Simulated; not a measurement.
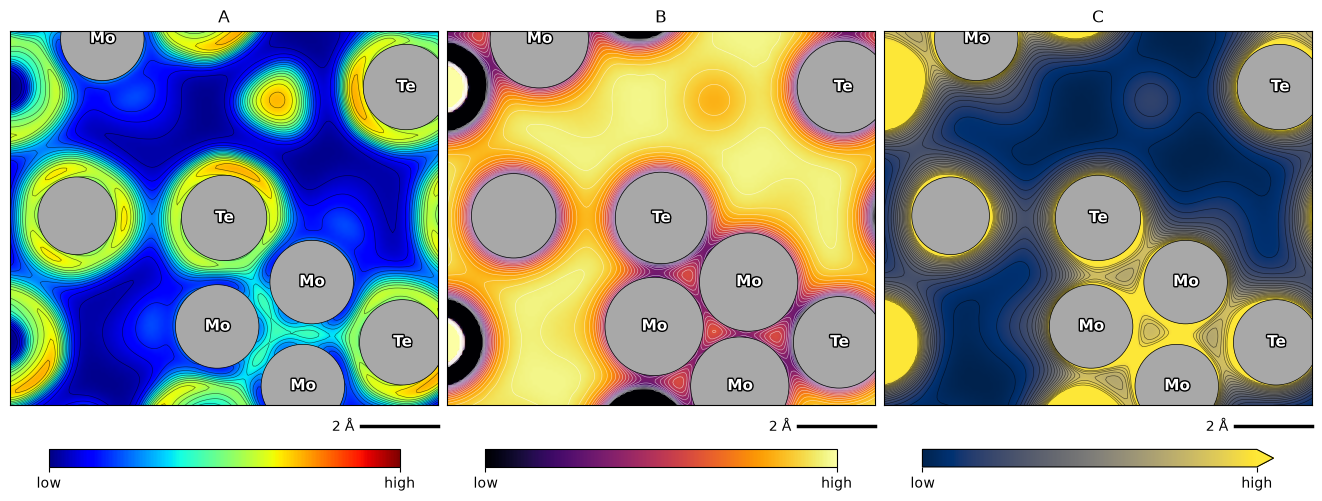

Te$_{4}$Mo$_{3}$: 3 fields on the (001) plane of the conventional cell, with unlabelled colour scales. Grey discs cover the atomic cores.

Space group R-3; started from the database_148 prototype, which need not be the ambient phase; computed without spin polarisation.

The calculation used DFT PBE, scalar-relativistic, plane waves, PAW.

> Which field does each panel show? The fields are: electron localisation function, electrostatic potential energy of an electron and valence pseudo-density.

Panel A: electron localisation function. Panel B: electrostatic potential energy of an electron (low next to the atoms, rising into the space between them). Panel C: valence pseudo-density. From the grid: Mo–Mo (2.69 Å): ρ at the midpoint is about 0.46 e/Å³; the ELF is about 0.45 at the midpoint. Te–Mo (2.81 Å): the density is about 0.36 e/Å³ at the midpoint; the ELF is about 0.40 at the midpoint.

A run of the PBE cell relaxation behind this (14 atoms in its input) took 2.4 min (wall time) on 4 threads of Arm Neoverse V1, with a peak memory of 2 GiB. The host was shared with other jobs. The program was a development build.
